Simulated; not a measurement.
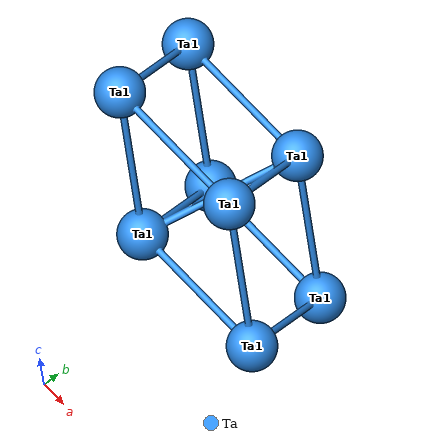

The system is Ta (Im-3m, No. 229; 1 atom in the cell); the picture shows the reference structure. The energy is mapped over two homogeneous strains (x, y and z along the cube axes). The first coordinate is: normal strain along x; the second: normal strain along z. Nothing is relaxed (symmetry fixes all fractional coordinates). Grid: 9 × 9 points. All energies are given in meV/atom relative to the lowest grid point. Theory: DFT PBE, scalar-relativistic, plane waves, PAW. Settings: cutoff 420 eV, k-mesh 18×18×18, gaussian smearing 0.15 eV, no spin polarisation.

Its coordinates:

```xyz
1
Lattice="-1.6595 1.6595 1.6595 1.6595 -1.6595 1.6595 1.6595 1.6595 -1.6595" Properties=species:S:1:pos:R:3 pbc="T T T"
Ta    0.0000    0.0000    0.0000
```

The input of one point:

```yaml
crystal:
  lattice:
    - [-1.6594835689, 1.6594835689, 1.6594835689]
    - [1.6594835689, -1.6594835689, 1.6594835689]
    - [1.6594835689, 1.6594835689, -1.6594835689]
  atoms:
    - { symbol: Ta, position: [0.0, 0.0, 0.0] }
basis:
  ecutwfc: 420
kpoints:
  mp_grid: { grid: [18, 18, 18] }
hamiltonian:
  xc: pbe
  pseudopotentials: { kind: paw, paw: { folder: soft_1 } }
scf:
  occupations: { method: gaussian, width: 0.15 }
output:
  forces: true
  stress: true
  eigenvalues: true
  write_density: true
  write_potential: true
  elf: true
  volumetric_format: npy
```

Range: normal strain along x from −11.00 to 11.00 %; normal strain along z from −15.00 to 15.00 %.

> What landscape does the calculation give?

The lowest grid point is at normal strain along x = 0.00 %, normal strain along z = 0.00 %. It is the only kind of minimum in the scanned range. The highest grid point, normal strain along x = −11.00 %, normal strain along z = −15.00 %, lies 1153 meV/atom above the lowest. Round the minimum the valley is strongly tilted: raising normal strain along x shifts the best value of normal strain along z downwards (coupling k₁₂/√(k₁₁k₂₂) about 0.6).

| normal strain along z ↓, normal strain along x → | −11.00 | −8.25 | −5.50 | −2.75 | 0.00 | 2.75 | 5.50 | 8.25 | 11.00 |
| --- | --- | --- | --- | --- | --- | --- | --- | --- | --- |
| 15.00 | 146 | 137 | 155 | 193 | 247 | 316 | 397 | 488 | 587 |
| 11.25 | 120 | 91 | 90 | 110 | 149 | 206 | 276 | 358 | 450 |
| 7.50 | 119 | 67 | 46 | 48 | 72 | 114 | 173 | 244 | 327 |
| 3.75 | 149 | 74 | 30 | 13 | 19 | 47 | 91 | 151 | 223 |
| 0.00 | 221 | 119 | 51 | 12 | 0 | 11 | 40 | 85 | 144 |
| −3.75 | 345 | 214 | 119 | 56 | 23 | 14 | 26 | 54 | 96 |
| −7.50 | 533 | 369 | 245 | 156 | 97 | 65 | 55 | 63 | 85 |
| −11.25 | 798 | 597 | 439 | 320 | 233 | 173 | 138 | 123 | 124 |
| −15.00 | 1153 | 913 | 722 | 570 | 452 | 364 | 301 | 259 | 235 |

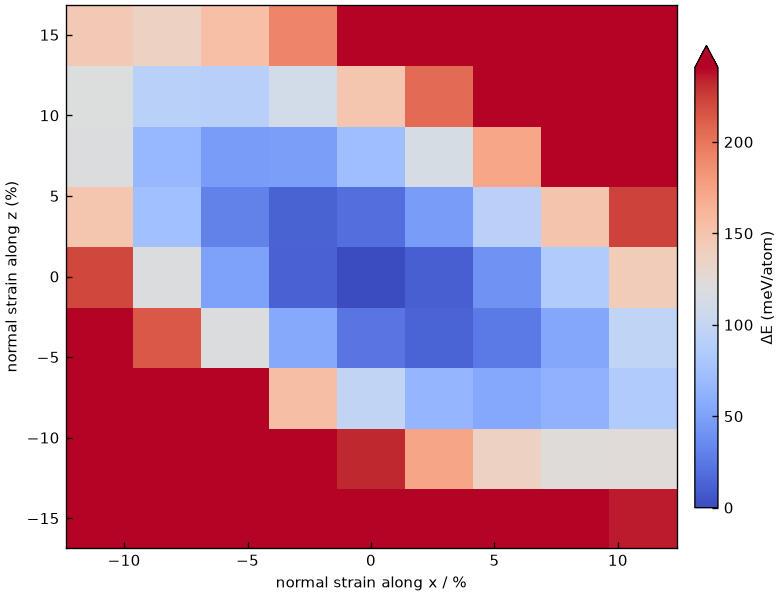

Drawn: one coloured cell a grid point, one colour for all values above the top of the scale.

Each point was launched as `dft run input.yaml --threads 1 --pin off --max-ram 2048MiB --backend cpu --events-out ev --progress --plain --runs-dir out`. The whole map (81 points run) took 5.3 min on 1 thread of AMD EPYC 9R45 96-Core Processor (Zen 5), on a shared host.
